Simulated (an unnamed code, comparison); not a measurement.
System: FeGe (cubic B20), space group P2_13 (No. 198).

Method: density functional and related methods for the ideal system with static nuclei, beside a published experiment (unnamed code).

- measurement temperature: 295 K
- method: r2SCAN
- wave cutoff: 500 eV
- k mesh: 8x8x8

The measurement: single-crystal X-ray diffraction; bulk crystal.

Describe the result: the comparison of calculated and measured values of the bond length. The cases: Fe-Ge no.1; Fe-Ge no.2; Fe-Ge no.3; Fe-Fe no.4; Ge-Ge no.5.

The mean deviation, computed less measured, is 0.008 Å and the mean absolute deviation 0.015 Å. The largest miss is that of Fe-Ge no.2: 2.473 computed against 2.446 Å measured. The values, computed (measured): Fe-Ge no.1 2.369 (2.388); Fe-Ge no.2 2.473 (2.446); Fe-Ge no.3 2.653 (2.644); Fe-Fe no.4 2.894 (2.881); Ge-Ge no.5 2.919 (2.911).

```csv
value,computed bond length (Å),measured
Fe-Ge no.1,2.369,2.388
Fe-Ge no.2,2.473,2.446
Fe-Ge no.3,2.653,2.644
Fe-Fe no.4,2.894,2.881
Ge-Ge no.5,2.919,2.911
```

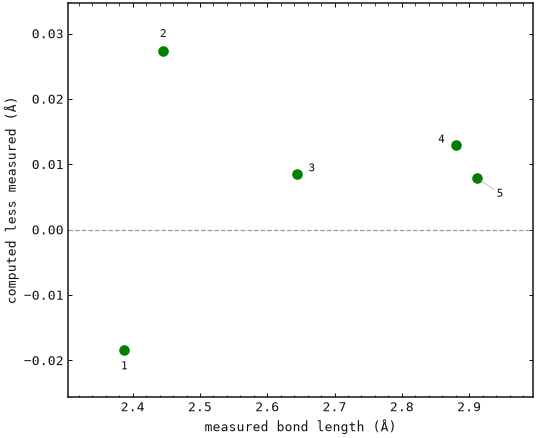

The deviations are plotted against the measured values. Points: 1 = Fe-Ge no.1; 2 = Fe-Ge no.2; 3 = Fe-Ge no.3; 4 = Fe-Fe no.4; 5 = Ge-Ge no.5.

Notes kept with the whole set of runs made for this paper; some concern runs or levels that aren't shown here:
- Several PBE (300 eV and coarse mesh) runs start on purpose from the saved state of the run before and warn of a different spin seed; their moments stay within 0.005 μB of the ground state's.
- Several PBE runs start on purpose from the saved state of the run before and warn of a different spin seed; their moments stay within 0.005 μB of the ground state's.
- Several r2SCAN runs start on purpose from the saved state of the run before and warn of a different spin seed; their moments stay within 0.005 μB of the ground state's.
- The PBE (300 eV and coarse mesh) energy-volume fit is poor and is not used.
- The PBE run 'antiferromagnetic, propagation vector (1/2, 1/2, 1/2) of the conventional cell' ended as timeout.
- The PBE run 'ferrimagnetic, in the primitive chemical cell' ended as timeout.
- Under PBE (300 eV and coarse mesh) the start 'ferrimagnetic, in the primitive chemical cell' did not keep its moments' pattern and is left out of the ranking.

Cost: 4 of the runs behind this (unnamed code; inputs of 8 atoms) took 78 s to 2.9 min of wall time each, on 2 to 4 threads of Arm Neoverse V2. Among them: PBE cell relaxation, 94 s on 4 threads; r2SCAN relaxation, 2.9 min on 4 threads. Launch command of the longest: `dft run input.yaml --threads 4 --pin off --max-ram 10240MiB --backend cpu --events-out ev --progress --plain --runs-dir out`. The times give a sense of scale, and aren't a controlled comparison. The hosts were shared, and the unnamed code was a development build.
